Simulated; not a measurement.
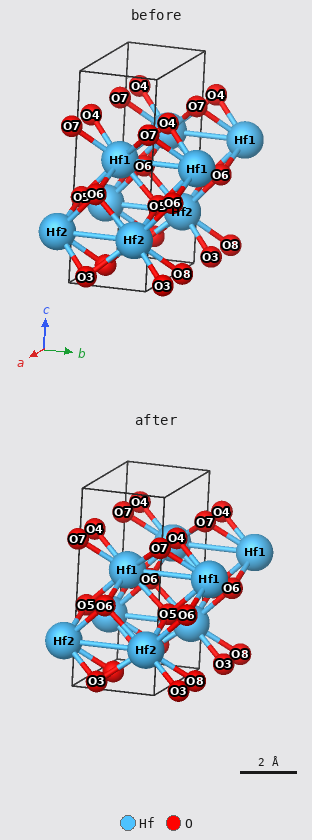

The structure of solid HfO3 (a generated structure, set up in P2_1/m) (coarse preliminary run) before (top) and after (bottom) a relaxation, at one scale.

The picture is a ball-and-stick view of the cell of the calculation, repeated 2 × 2 × 1 with one cell outlined, seen slightly off an axis.

Case: S → O on all its sites, cell and atoms relaxed.

All numbers below come from an electronic-structure code, DFT r2SCAN, scalar-relativistic, plane waves, PAW.

Input
```yaml
crystal:
  lattice:
    - [4.3090735293, 0.0, 0.0028236012]
    - [0.0, 3.0238387433, 0.0]
    - [-1.0071206421, 0.0, 7.6648977387]
  atoms:
    - { symbol: Hf, position: [0.2850355743, 0.75, 0.6507879924] }
    - { symbol: Hf, position: [0.7149644257, 0.25, 0.3492120076] }
    - { symbol: O, position: [0.8770426052, 0.75, 0.1792160723] }
    - { symbol: O, position: [0.1229573948, 0.25, 0.8207839277] }
    - { symbol: O, position: [0.2379598265, 0.25, 0.4483650177] }
    - { symbol: O, position: [0.7620401735, 0.75, 0.5516349823] }
    - { symbol: O, position: [0.5268637665, 0.25, 0.8205531227] }
    - { symbol: O, position: [0.4731362335, 0.75, 0.1794468773] }
basis:
  ecutwfc: 500
kpoints:
  mp_grid: { grid: [6, 6, 4] }
hamiltonian:
  xc: r2scan
scf:
  occupations: { method: gaussian, width: 0.1 }
output:
  forces: true
  stress: true
  eigenvalues: true
relax:
  adjacent_minimum: "off"
  f_tol: 0.05
  max_steps: 60
  cell: { stress_tol: 0.5 }
```

Run as
```bash
dft run input.yaml --threads 2 --pin off --max-ram 5120MiB --backend cpu --events-out ev --progress --plain --runs-dir out
```

What changed between the two?

Answer. The energy falls by 221 meV per atom in 4 accepted moves (5 points after the start). The largest force component goes from 3.5 to 0.033 eV/Å. Pressure: −11.80 GPa at the start and 0.05 GPa at the end. The SCF was repeated once at an unchanged geometry on a basis and grid sized afresh for the cell, which shifted the energy by 0.8 meV per atom at most. The largest moves relative to the cell, 0.081 Å, are those of Hf1 and Hf2. Hf1 goes along [1 0 3]. By element the largest moves are Hf 0.081 Å, O 0.075 Å. The drawn cell changes as follows: a 4.309 → 4.026 Å (−6.6 %), b 3.024 → 3.230 Å (+6.8 %), c 7.731 → 7.215 Å (−6.7 %); the volume changes by −6.9 %. Near-neighbour distances that change, for instance: O3–O8 1.741 → 1.492 Å, Hf1–Hf1 3.024 → 3.230 Å, Hf1–O6 2.284 → 2.179 Å, Hf1–O4 2.177 → 2.126 Å. Among the angles between lasting bonds that change: Hf1–O4–Hf1 88.0° → 98.9°, Hf1–O5–Hf1 88.5° → 94.8°, Hf2–O5–Hf2 141.1° → 135.0°. The space group stays P2_1/m (No. 11).

Limits of the set-up: without a dispersion correction the spacing of layers or molecules that only dispersion holds together is unreliable.

The r2SCAN cell relaxation behind this (8 atoms in its input) needed 3.4 min of wall time on 2 threads of Intel Xeon at 2.5 GHz (Skylake/Cascade Lake), with a peak memory of 0.79 GiB. The host was shared, so the time is rough. The program was a development build.
